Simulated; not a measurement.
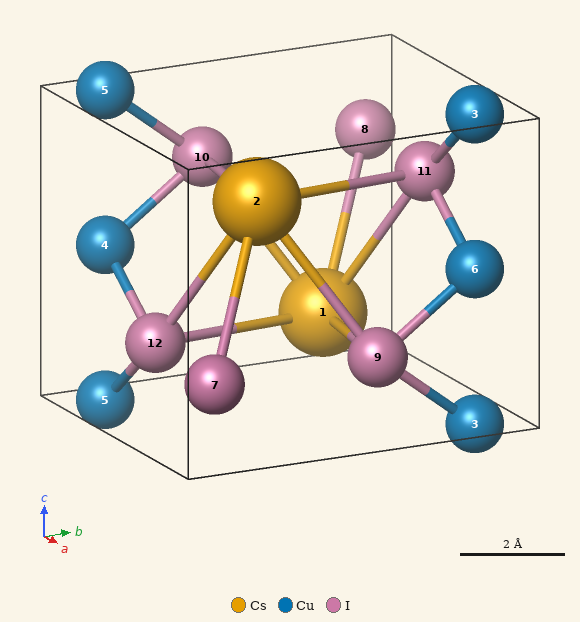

Figure 1. The structure (ball-and-stick view of the cell of the calculation, seen slightly off an axis; atoms are numbered from 1 in the order of the input). An atom can appear more than once, as a periodic image.

**Band-structure calculation of CsCu2I3 (part 1 of 2)**

The run: band-structure calculation of CsCu2I3 (Cmcm, 12 atoms in the cell). Method and program: DFT PBEsol, scalar-relativistic, plane waves, PAW, no spin polarisation.

The structure derives from an entry of the Crystallography Open Database. Figures and captions count atoms from 1; the log counts them from 0 in places.

What the program printed
```
scf.n_extra_bands = 30 over 98 filled bands (N_el = 196.0): the run solves 128 bands
Engine: dft, x86_64-unknown-linux-gnu
Pseudopotentials: kind: paw
Pseudopotential: Cs, paw, valence charge 9, recommended cutoff 420 eV (normal), Cs.paw
Pseudopotential: Cu, paw, valence charge 19, recommended cutoff 420 eV (normal), Cu.paw
Pseudopotential: I, paw, valence charge 17, recommended cutoff 420 eV (normal), I.paw
Functional definition: PBEsol
  exchange = pbesol_x
  correlation = pbesol_c
Crystal: 12 atoms, lattice volume = 400.204 Å³
Basis set: ecut = 420 eV, 7785 PW (Γ), exchange–correlation on 120×120×90 points (8 copies of the dense FFT grid, shifted against one another)
Bands: 128, of which v1, the nominal top of the filled ones, is band 98 counted from 1 (97 counted from 0)
Symmetry: 8 space group operations
Space group: Cmcm (ITA 63), of the structure as read, at distance tolerance 7.4e-5 Å
k-points: 28 of 96
Non-local potential: Cs, projectors of the file, l = 0: 3, l = 1: 2, l = 2: 2, l = 3: 2
Non-local potential: Cu, projectors of the file, l = 0: 3, l = 1: 2, l = 2: 3, l = 3: 1
Non-local potential: I, projectors of the file, l = 0: 2, l = 1: 2, l = 2: 2, l = 3: 2
PAW form: soft (Blöchl's): semilocal exchange-correlation on the pseudo side does not see the compensation charge
PAW frozen core: Cs, regenerated for the run's functional, and the local potential with it (the file was generated under x = pbe(κ = 0.804, μ = 0.2195149727645171), c = pbe(β = 0.06672455060314922))
PAW frozen core: Cu, regenerated for the run's functional, and the local potential with it (the file was generated under x = pbe(κ = 0.804, μ = 0.2195149727645171), c = pbe(β = 0.06672455060314922))
PAW frozen core: I, regenerated for the run's functional, and the local potential with it (the file was generated under x = pbe(κ = 0.804, μ = 0.2195149727645171), c = pbe(β = 0.06672455060314922))
PAW one-centre angular grid: Cs, 194 points (default); XC on 64 Gauss nodes
PAW one-centre angular grid: Cu, 590 points (default); XC on 64 Gauss nodes
PAW one-centre angular grid: I, 590 points (default); XC on 64 Gauss nodes
Initial density: superposition of atomic densities (neutral atoms: chi_scale 0, normalization atom), corrected by the library's trained network
Initial wavefunctions: pseudopotential atomic-orbital guess
Functional: x = pbesol(κ = 0.804, μ = 0.12345679012345678), c = pbesol(β = 0.046)
SCF iter   1: F=—  HF=-82127.716831 eV  |F-HF|=—  |Δ(HF+E_count)|=         —  Δρ=7.56e-3  dr2=1.42e-1  ethr=1.77e-3  ⟨swp⟩=7.8  Hψ=16454  notcnv=0  defer=261
preconditioner: auto → Resta (q_TF=auto, 2.422 Å⁻¹)  ε∞=4.6  [insulator: Δε(μ)=1.774 eV  Ē_g=9.843 eV  σ=0.020 eV  W_gap=1.00  n_scr=94 (ndim 8)  ℏωp=18.6 eV  f_vac=0.140  D(μ)=0.00/eV (n_scr^D=0)  ε∞_Penn≈4.6]
SCF iter   2: F=—  HF=-82127.717663 eV  |F-HF|=—  |Δ(HF+E_count)|=   8.32e-4  Δρ=6.14e-3  dr2=9.89e-2  ethr=7.22e-5  ⟨swp⟩=3.0  Hψ=7233  notcnv=0  defer=658
SCF iter   3: F=—  HF=-82127.689571 eV  |F-HF|=—  |Δ(HF+E_count)|=   2.81e-2  Δρ=1.35e-3  dr2=7.16e-3  ethr=5.05e-5  ⟨swp⟩=2.1  Hψ=5740  notcnv=0  defer=658
SCF iter   4: F=—  HF=-82127.689495 eV  |F-HF|=—  |Δ(HF+E_count)|=   7.59e-5  Δρ=2.70e-4  dr2=4.32e-4  ethr=3.65e-6  ⟨swp⟩=2.0  Hψ=4508  notcnv=0  defer=658
SCF iter   5: F=—  HF=-82127.689647 eV  |F-HF|=—  |Δ(HF+E_count)|=   1.53e-4  Δρ=1.16e-4  dr2=1.07e-4  ethr=2.20e-7  ⟨swp⟩=2.0  Hψ=3955  notcnv=0  defer=658
SCF iter   6: F=—  HF=-82127.689728 eV  |F-HF|=—  |Δ(HF+E_count)|=   8.03e-5  Δρ=6.32e-5  dr2=1.30e-5  ethr=5.45e-8  ⟨swp⟩=2.0  Hψ=4326  notcnv=0  defer=658
SCF iter   7: F=—  HF=-82127.689862 eV  |F-HF|=—  |Δ(HF+E_count)|=   1.34e-4  Δρ=2.32e-5  dr2=1.79e-6  ethr=6.61e-9  ⟨swp⟩=2.0  Hψ=5313  notcnv=0  defer=658
SCF iter   8: F=—  HF=-82127.689863 eV  |F-HF|=—  |Δ(HF+E_count)|=   8.31e-7  Δρ=5.96e-6  dr2=1.76e-7  ethr=9.15e-10  ⟨swp⟩=2.0  Hψ=5222  notcnv=0  defer=658
SCF iter   9: F=-82127.689863 eV  HF=-82127.689863 eV  |F-HF|=1.14e-9  |Δ(HF+E_count)|=   4.46e-8  Δρ=3.48e-6  dr2=3.38e-8  ethr=5.10e-11  ⟨swp⟩=18.1  Hψ=30989  notcnv=0
SCF 1 converged in 9 iterations: F = -82127.689863 eV  dr2 = 3.38e-8
  greatest PAW one-centre occupation: 1.000 electrons in one spin orbital (limit 2), on the Cu atom at site 4 (counted from 0), in its partial waves of l = 0
```

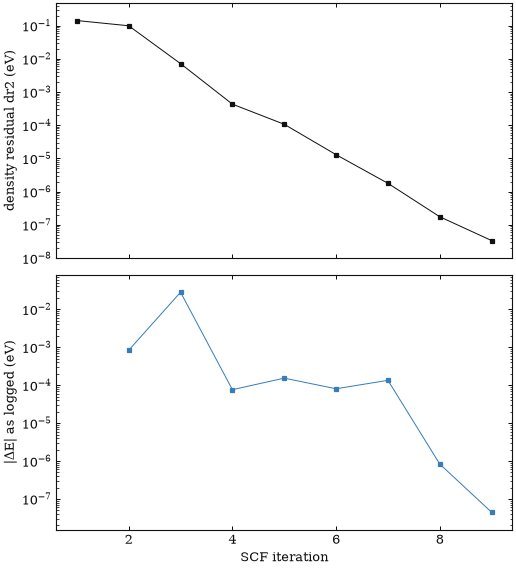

Figure 2. Convergence of the self-consistent field: density residual dr2 and size of the energy change against the SCF iteration. The residual falls at every step.

```
NSCF: frozen V_eff on 114 k-points
NSCF: frozen V_eff on 65 k-points
SCF converged after 9 iterations
Free energy (F): -82127.689863 eV
Harris-Foulkes:  -82127.689863 eV  (|F-HF|=1.14e-9)
Internal energy: -82127.689863 eV  (E = F + TS)
E sigma→0 (E₀):  -82127.689863 eV
Fermi energy:    7.957819 eV
--- Per-component energies (eV) ---
  E_band       = -4394.841953
  E_kinetic    = 2627.066182
  E_local      = -45376.572557  (includes V_loc(G=0)·N_el)
  E_nonlocal   = 1150.152018
  E_hartree    = 21556.720498
  E_xc         = -1458.646015
  E_vxc        = -1476.951457  (∫ρ·V_xc dr)
  E_paw        = -44940.223653  (= ΣΔE_a)
  E_vpaw       = -4431.948560  (= ΣTr[D̂ρ^β])
  E_aug_tail   = 0.001194  (compensation charges beyond the density's cutoff)
  E_ewald      = -15689.773512
  E_core_change = 3.585981  (= ΣΔE_core)
  E_smearing   = -0.000000  (= −TS)
  E_closure    = -0.000000  (closes the sum)
  Σ components = -82127.689863   (vs F -82127.689863, Δ=0.00e0)
--- Forces (eV/Å), atoms counted from 1 ---
  atom   1  Cs     0.00000000     0.00035282     0.00000000
  atom   2  Cs     0.00000000    -0.00035282    -0.00000000
  atom   3  Cu    -0.00037874    -0.00000000     0.00000000
  atom   4  Cu     0.00037874    -0.00000000     0.00000000
  atom   5  Cu     0.00037874     0.00000000    -0.00000000
  atom   6  Cu    -0.00037874     0.00000000    -0.00000000
  atom   7  I      0.00000000     0.00158204     0.00000000
  atom   8  I      0.00000000    -0.00158204    -0.00000000
  atom   9  I      0.00026228    -0.00052730    -0.00000000
  atom  10  I     -0.00026228     0.00052730     0.00000000
  atom  11  I      0.00026228     0.00052730     0.00000000
  atom  12  I     -0.00026228    -0.00052730     0.00000000
  max |Σ_I F_I| component: 2.17e-19 eV/Å
--- Stress (GPa, compression-positive) ---
        0.002734       0.000000      -0.000000
        0.000000       0.007171       0.000000
       -0.000000       0.000000       0.003995
  P = ⅓ Tr σ = 0.0046 GPa (0.046 kbar)
--- Band table (eV; the first three rows and the last of 28) ---
  k-point 0: bands = ["-104.1664", "-104.1660", "-104.1645", "-104.1642", "-61.7566", "-61.7557", "-61.7552", "-61.7544", "-61.7527", "-61.7505", "-61.7320", "-61.7315", "-61.6875", "-61.6854", "-61.6842", "-61.6823", "-38.5531", "-38.5528", "-38.5475", "-38.5475", "-38.5066", "-38.5064", "-38.4894", "-38.4893", "-38.4759", "-38.4759", "-37.8302", "-37.8301", "-37.8301", "-37.8301", "-37.8300", "-37.8300", "-37.8297", "-37.8297", "-37.7871", "-37.7870", "-37.7870", "-37.7869", "-37.7538", "-37.7537", "-37.7535", "-37.7535", "-37.7499", "-37.7499", "-37.7499", "-37.7499", "-14.6140", "-14.6077", "-6.7264", "-6.3552", "-5.7151", "-5.6369", "-5.5487", "-5.5183", "-1.5414", "-1.5221", "-1.4717", "-1.4277", "-1.4073", "-1.4043", "1.3464", "1.7898", "1.9067", "2.4946", "2.9080", "3.0699", "3.3691", "3.5228", "3.6583", "3.6868", "3.8519", "3.9232", "3.9962", "4.0568", "4.0959", "4.2616", "4.5576", "4.5749", "4.7744", "4.8812", "4.9888", "5.1008", "5.1265", "5.2429", "5.3672", "5.4995", "5.5057", "5.5161", "5.6293", "5.9102", "5.9231", "6.0022", "6.1021", "6.1248", "6.2809", "6.5251", "6.6029", "7.0283", "8.8873", "9.5580", "9.8261", "9.9304", "10.2597", "10.3268", "10.6145", "10.6322", "10.9105", "11.4020", "11.5969", "11.7623", "12.5885", "12.6930", "12.7137", "12.8759", "12.9994", "13.0959", "13.3476", "13.4541", "13.5006", "13.6780", "14.2119", "14.2703", "14.3613", "14.7280", "14.9595", "15.4783", "15.6144", "15.7170"]
  k-point 1: bands = ["-104.1663", "-104.1661", "-104.1645", "-104.1643", "-61.7564", "-61.7557", "-61.7552", "-61.7542", "-61.7529", "-61.7508", "-61.7320", "-61.7316", "-61.6872", "-61.6852", "-61.6844", "-61.6825", "-38.5530", "-38.5528", "-38.5475", "-38.5475", "-38.5065", "-38.5064", "-38.4894", "-38.4893", "-38.4759", "-38.4759", "-37.8302", "-37.8301", "-37.8301", "-37.8301", "-37.8300", "-37.8300", "-37.8298", "-37.8297", "-37.7871", "-37.7870", "-37.7870", "-37.7869", "-37.7538", "-37.7537", "-37.7536", "-37.7535", "-37.7499", "-37.7499", "-37.7499", "-37.7499", "-14.6132", "-14.6078", "-6.6977", "-6.3716", "-5.6996", "-5.6407", "-5.5549", "-5.5456", "-1.5256", "-1.5233", "-1.4698", "-1.4406", "-1.4242", "-1.4116", "1.3982", "1.6919", "1.9163", "2.6075", "2.7842", "2.8846", "3.5742", "3.6359", "3.6749", "3.7037", "3.8745", "3.8772", "3.9469", "3.9846", "4.1205", "4.3076", "4.4333", "4.6071", "4.7702", "4.8743", "5.0294", "5.0414", "5.0978", "5.2606", "5.4086", "5.4823", "5.4873", "5.5814", "5.6344", "5.9594", "5.9804", "6.0809", "6.1105", "6.1671", "6.3205", "6.4502", "6.5234", "6.9482", "9.1953", "9.5342", "10.0037", "10.1521", "10.4257", "10.4394", "10.4774", "10.5611", "10.9616", "11.0216", "11.4621", "12.2981", "12.3426", "12.3667", "12.7842", "12.8697", "12.9315", "13.0056", "13.2789", "13.6589", "13.7336", "13.8516", "14.3650", "14.4361", "14.4689", "14.5497", "14.6991", "15.0501", "15.1214", "15.3440"]
```

The PBEsol single point behind this (12 atoms in its input) took 1.8 min of wall time on 8 threads of AMD EPYC (Zen 3), with a peak memory of 4.3 GiB. Command: `dft run input.yaml --threads 8 --pin off --max-ram 22528MiB --backend cpu --events-out ev --progress --plain --runs-dir out`. The host was shared with other jobs. The program was a development build.
